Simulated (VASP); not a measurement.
# Optical-spectrum calculation, with input and output: Mn (part 4 of 4)

The same run, continued: Mn (P-1, 2 atoms in the cell); Kohn-Sham DFT of a periodic cell, PBE with ULG, VASP PAW PBE potentials, recommended, spin-polarised (VASP 6.6.1); cutoff 520 eV, 4×4×2 k-mesh, methfessel-paxton of 0.1 eV, collinear spins. The structure derives from a Materials Project entry. The settings are looser than a standard set-up, so the numbers are not reference values.

Parts of OUTCAR, continued:
```
    92.14981     0.00026     0.00079     0.00070     0.00037    -0.00019     0.00016
    93.31626     0.00123     0.00296     0.00114     0.00037     0.00000    -0.00001
    94.48272     0.00052     0.00083     0.00524     0.00004    -0.00004     0.00001
    95.64917     0.00017     0.00005     0.00034    -0.00003     0.00002    -0.00001
    96.81562     0.00022     0.00016     0.00088    -0.00001     0.00002    -0.00002
    97.98208     0.00000    -0.00000     0.00000     0.00000    -0.00000    -0.00000
    99.14853     0.00000    -0.00000     0.00000    -0.00000    -0.00000    -0.00000
   100.31498     0.00000    -0.00000     0.00000    -0.00000    -0.00000    -0.00000
   101.48144     0.00000    -0.00000     0.00000    -0.00000    -0.00000    -0.00000
   102.64789     0.00000    -0.00000     0.00000    -0.00000    -0.00000    -0.00000
   103.81434     0.00000    -0.00000     0.00000    -0.00000    -0.00000    -0.00000
   104.98080     0.00000    -0.00000     0.00000    -0.00000    -0.00000    -0.00000
   106.14725     0.00000    -0.00000     0.00000    -0.00000    -0.00000    -0.00000
   107.31370     0.00000    -0.00000     0.00000    -0.00000    -0.00000    -0.00000
   108.48016     0.00000    -0.00000     0.00000    -0.00000    -0.00000    -0.00000
   109.64661     0.00000    -0.00000     0.00000    -0.00000    -0.00000    -0.00000
   110.81306     0.00000    -0.00000     0.00000    -0.00000    -0.00000    -0.00000
   111.97952     0.00000    -0.00000     0.00000    -0.00000    -0.00000    -0.00000
   113.14597     0.00000    -0.00000     0.00000    -0.00000    -0.00000    -0.00000
   114.31242     0.00000    -0.00000     0.00000    -0.00000    -0.00000    -0.00000
   115.47887     0.00000    -0.00000     0.00000    -0.00000    -0.00000    -0.00000

  frequency dependent      REAL DIELECTRIC FUNCTION (independent particle, no local field effects) current-current
     E(ev)        X           Y           Z          XY          YZ          ZX
  --------------------------------------------------------------------------------------------------------------
     0.00000    60.45650    53.26555   465.30441    -2.17035     1.57359    -0.66776
     1.16645    56.49773    77.42540  -124.30759     7.06156    -0.20550    -0.80261
     2.33291   -39.69527   -28.72170    -0.16027     3.25221    -0.19154     0.11917
     3.49936   -17.37371   -13.12496   -17.86895     0.75210    -0.13335     0.04259
     4.66581    -8.97841    -7.35900   -14.63608     0.43517     0.02352    -0.02459
     5.83227    -0.58239    -0.21806    -4.96742     0.11331     0.04024    -0.00210
     6.99872    -3.45894    -2.46611    -8.88365     0.29829    -0.01807     0.01079
     8.16517    -3.97365    -3.88312    -3.40379     0.03644     0.00719    -0.00184
     9.33163    -1.71914    -1.61554    -0.03319     0.02205    -0.00227     0.00109
    10.49808    -0.41848    -0.21950    -1.28779     0.04983     0.00258    -0.00158
    11.66453     0.69841     0.96844     3.43096     0.05934    -0.00522    -0.00633
    12.83099     1.57180     1.93650    -0.38017     0.00041    -0.07333     0.04736
    13.99744     0.03656     0.40283    -0.10351     0.19061    -0.00455    -0.00295
    15.16389     5.02246     4.44889     0.96024    -0.14487     0.06924    -0.04248
    16.33035     0.46795     0.52578    -0.92850     0.01576     0.00162    -0.00640
    17.49680     0.02850     0.04048     0.64894    -0.00324     0.00108     0.00111
    18.66325    -0.06009    -0.18382    -0.24200    -0.04362    -0.00067    -0.00554
    19.82971     0.62322     0.25990     0.64310    -0.02326     0.01896     0.04495
    20.99616     0.60848     0.86761     0.65742    -0.00865     0.00737    -0.00660
    22.16261     1.75271     1.53405    -0.84591     0.01542     0.03890    -0.00725
    23.32907    -0.05894    -0.00854    -0.78193     0.01913     0.00551     0.00277
    24.49552    -1.69345    -1.19420     1.04390     0.13407     0.02723    -0.00601
    25.66197    -0.26582    -0.39924    -0.55550     0.00761    -0.00196     0.01540
    26.82843     0.31680     0.36346    -0.17001     0.00472    -0.00650     0.00266
    27.99488     0.07830     0.15921    -0.15581     0.03000    -0.02133     0.00752
    29.16133     0.76546     0.73590     0.14639    -0.10396     0.00965    -0.01293
    30.32779     0.46001     0.51458     0.31154    -0.01514     0.00123    -0.00191
    31.49424     0.46365     0.35039     0.34125    -0.08285    -0.03020     0.00199
    32.66069     0.37481     0.54955     0.60743     0.07838    -0.00774     0.00428
    33.82715     0.73123     0.74559     0.69270    -0.00124    -0.00082     0.00054
    34.99360     0.66945     0.85889     1.02735     0.05905     0.02759    -0.00399
    36.16005     0.37559     0.21744     0.30672    -0.03203     0.00203    -0.00920
    37.32651     0.54275     0.57833     0.71127     0.00414     0.01187    -0.00081
    38.49296     0.81601     0.81630     0.40834    -0.00117    -0.01240     0.00275
    39.65941     0.58844     0.59955     0.73259     0.00064    -0.00539     0.00077
    40.82586     0.79770     0.83520     0.71418     0.02740     0.00036     0.00008
    41.99232     0.86451     0.85616     0.76228     0.00649     0.00217     0.00123
    43.15877     0.99539     1.03438     0.96787    -0.00394    -0.00164    -0.00011
    44.32522     1.05364     1.04940     0.94243    -0.00091    -0.01382     0.00348
    45.49168     1.26163     1.28582     1.19007     0.02395     0.00961    -0.00058
    46.65813     1.68641     1.72631     1.56107     0.00717     0.00331    -0.00139
    47.82458     2.79362     2.72930     1.70591    -0.03677     0.00657    -0.00425
    48.99104     1.05042     1.04814     1.49294     0.00677    -0.00852     0.00176
    50.15749    -0.68756    -0.90654    -1.00246    -0.04022    -0.00260     0.00734
    51.32394     0.02525    -0.10036    -0.15742    -0.00164     0.00538    -0.00751
    52.49040     0.14246     0.11948     0.16187     0.01058     0.00171     0.00749
    53.65685     0.27393     0.26585     0.36566    -0.01388    -0.00058     0.00014
    54.82330     0.36946     0.36732     0.39268    -0.00424    -0.00032     0.00001
    55.98976     0.54300     0.54502     0.59209     0.00051    -0.00032     0.00008
    57.15621     0.65269     0.65743     0.73845     0.00130     0.00124    -0.00022
    58.32266     0.72074     0.62725     0.53390    -0.01385    -0.00303    -0.00955
    59.48912     0.67408     0.68670     0.61941     0.00302     0.00058     0.00033
    60.65557     0.67474     0.65593     0.59942    -0.01579    -0.00094     0.00254
    61.82202     0.70809     0.73320     0.72575     0.00580     0.00020     0.00004
    62.98848     0.65624     0.65566     0.67504    -0.00014     0.00014     0.00005
    64.15493     0.72411     0.74583     0.74242    -0.00041     0.00042     0.00026
    65.32138     0.75111     0.75160     0.73683     0.00041     0.00066    -0.00026
    66.48784     0.78277     0.78253     0.72696    -0.00004     0.00000    -0.00007
    67.65429     0.83120     0.82413     0.80667    -0.00002    -0.00009    -0.00040
    68.82074     0.79647     0.79602     0.76853     0.00004     0.00010    -0.00009
    69.98720     0.85084     0.85101     0.82003     0.00041     0.00007    -0.00004
    71.15365     0.87216     0.88198     0.85632    -0.00011    -0.00002     0.00016
    72.32010     0.88214     0.87140     0.89136     0.00399     0.00020    -0.00004
    73.48656     0.94736     0.94811     0.92424    -0.00117     0.00012    -0.00006
    74.65301     0.94867     0.94442     0.94130     0.00011    -0.00031     0.00004
    75.81946     1.06230     1.05257     1.01448    -0.00548     0.00168    -0.00248
    76.98592     1.09930     1.11481     1.04953     0.00314    -0.00476     0.00092
    78.15237     1.43635     1.43113     1.44817    -0.00082    -0.00058     0.00036
    79.31882     1.29225     1.32129     1.57445     0.01195     0.00483    -0.00323
    80.48528     0.03176     0.03174     0.05443     0.00009    -0.00038     0.00018
    81.65173     0.45732     0.46070     0.46001     0.00064     0.00020     0.00010
    82.81818     0.59574     0.59514     0.58910     0.00078    -0.00011     0.00000
    83.98464     0.66735     0.66815     0.65652     0.00022    -0.00001    -0.00000
    85.15109     0.71118     0.71230     0.70030     0.00020     0.00000    -0.00001
    86.31754     0.74088     0.74177     0.73017     0.00020    -0.00000    -0.00001
    87.48400     0.76520     0.76588     0.75330     0.00024     0.00007    -0.00003
    88.65045     0.77627     0.77699     0.76630     0.00013     0.00006    -0.00007
    89.81690     0.79456     0.79523     0.78481     0.00019    -0.00004    -0.00001
    90.98336     0.80786     0.80877     0.79511     0.00036    -0.00020    -0.00003
    92.14981     0.81496     0.81540     0.80369    -0.00035     0.00032    -0.00006
    93.31626     0.82501     0.82592     0.81541     0.00077     0.00007    -0.00003
    94.48272     0.83382     0.83450     0.82401     0.00019    -0.00000    -0.00001
    95.64917     0.83938     0.84031     0.82956     0.00024     0.00008    -0.00003
    96.81562     0.84669     0.84756     0.83732     0.00018     0.00007    -0.00005
    97.98208     0.85306     0.85379     0.84399     0.00018     0.00004    -0.00002
    99.14853     0.85876     0.85949     0.84994     0.00018     0.00003    -0.00002
   100.31498     0.86397     0.86469     0.85537     0.00017     0.00003    -0.00002
   101.48144     0.86878     0.86949     0.86038     0.00017     0.00003    -0.00002
   102.64789     0.87325     0.87394     0.86504     0.00017     0.00003    -0.00002
   103.81434     0.87741     0.87809     0.86939     0.00017     0.00003    -0.00002
   104.98080     0.88132     0.88198     0.87347     0.00016     0.00003    -0.00002
   106.14725     0.88499     0.88564     0.87731     0.00016     0.00002    -0.00002
   107.31370     0.88844     0.88908     0.88093     0.00016     0.00002    -0.00002
   108.48016     0.89171     0.89234     0.88436     0.00015     0.00002    -0.00002
   109.64661     0.89480     0.89542     0.88761     0.00015     0.00002    -0.00002
   110.81306     0.89773     0.89834     0.89069     0.00015     0.00002    -0.00001
   111.97952     0.90052     0.90112     0.89362     0.00015     0.00002    -0.00001
   113.14597     0.90318     0.90376     0.89642     0.00014     0.00002    -0.00001
   114.31242     0.90571     0.90628     0.89908     0.00014     0.00002    -0.00001
   115.47887     0.90812     0.90868     0.90163     0.00014     0.00002    -0.00001

 total charge

# of ion       s       p       d       tot
------------------------------------------
    1        0.429   6.384   5.181  11.994
    2        0.429   6.384   5.180  11.993
--------------------------------------------------
tot          0.857  12.768  10.361  23.987

 magnetization (x)

# of ion       s       p       d       tot
------------------------------------------
    1        0.003   0.005   0.579   0.587
    2       -0.003  -0.005  -0.579  -0.587
--------------------------------------------------
tot          0.000   0.000  -0.001  -0.001
```

CONTCAR:
```
Mn
   1.00000000000000
     2.4836457704999999    0.0000000000000000    0.0000000000000000
    -1.2418228853000000    2.1509003312999999    0.0000000000000000
     0.0000000000000000    0.0000000000000000    4.0261950000000004
  Mn
     2
Direct
     0.3493509999999986    0.6766179999999977    0.2456729999999965
     0.6847879999999975    0.3660530000000008    0.7407839999999979

  0.00000000E+00  0.00000000E+00  0.00000000E+00
  0.00000000E+00  0.00000000E+00  0.00000000E+00
```

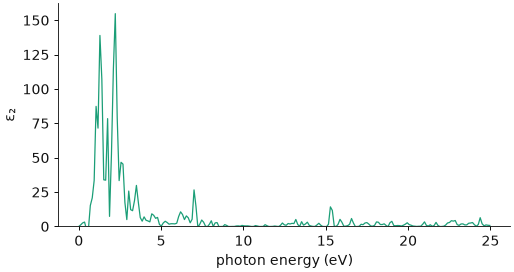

**Figure 1.** Imaginary part of the dielectric function (first component that the program prints). The highest peak, 154.8, lies at 2.22 eV.

The run was set up as follows.

INCAR:
```
ALGO     = Normal         # electronic algorithm
CSHIFT   = 0.1          
EDIFF    = 1E-5           # SCF threshold, eV
ENCUT    = 520            # plane-wave cutoff, eV
GGA      = PE             # functional
ISIF     = 2              # what is computed and relaxed
ISMEAR   = 1              # smearing method
ISPIN    = 2              # spin polarisation
IVDW     = 3              # dispersion correction
LASPH    = True           # aspherical terms in the spheres
LCHARG   = False          # write CHGCAR
LMAXMIX  = 4              # l up to which the mixer works
LOPTICS  = True           # frequency-dependent dielectric function
LORBIT   = 11             # projections on sites
LREAL    = False          # projectors in reciprocal space
LWAVE    = False          # write WAVECAR
MAGMOM   = 4 -2           # initial moments
NBANDS   = 37             # bands
NEDOS    = 1000           # points of the DOS
NELM     = 150            # most SCF steps
NELMDL   = -8           
PREC     = Accurate       # precision mode
SIGMA    = 0.1            # smearing width, eV
```

KPOINTS:
```
k-points
0
Gamma
  4 4 2
```

POSCAR:
```
Mn
1.0
    2.4836457705      0.0000000000      0.0000000000
   -1.2418228853      2.1509003313      0.0000000000
    0.0000000000      0.0000000000      4.0261950000
Mn
2
Direct
    0.3493510000      0.6766180000      0.2456730000
    0.6847880000      0.3660530000      0.7407840000
```

Launched with:
```bash
cat potpaw_PBE.64/Mn_pv/POTCAR > POTCAR
mpirun -np 1 vasp_std > vasp.out
```

Results in brief:

- outcome: converged
- space group (tolerance 0.01 Å): P-1 (2)
- electrons treated: 26
- free energy: −17.8665 eV
- dispersion energy: −0.0142 eV
- Fermi energy of the self-consistent step: 10.373 eV
- gap on the k-point mesh: none (metallic)
- net moment of the cell: 0.00 μB
- pressure: 1.23 GPa
- largest force (length of the vector): 0.217 eV/Å
- hardware: 1 thread of Intel Xeon @ 2.90GHz (Ice Lake), 64 GiB of memory available, shared host

Remarks:

Settings noted for this run: EDIFF set to 1e-05; NELMDL set to -8; k set to [4, 4, 2]. The settings depart from the standard set-up of this series, which can bear on the numbers.
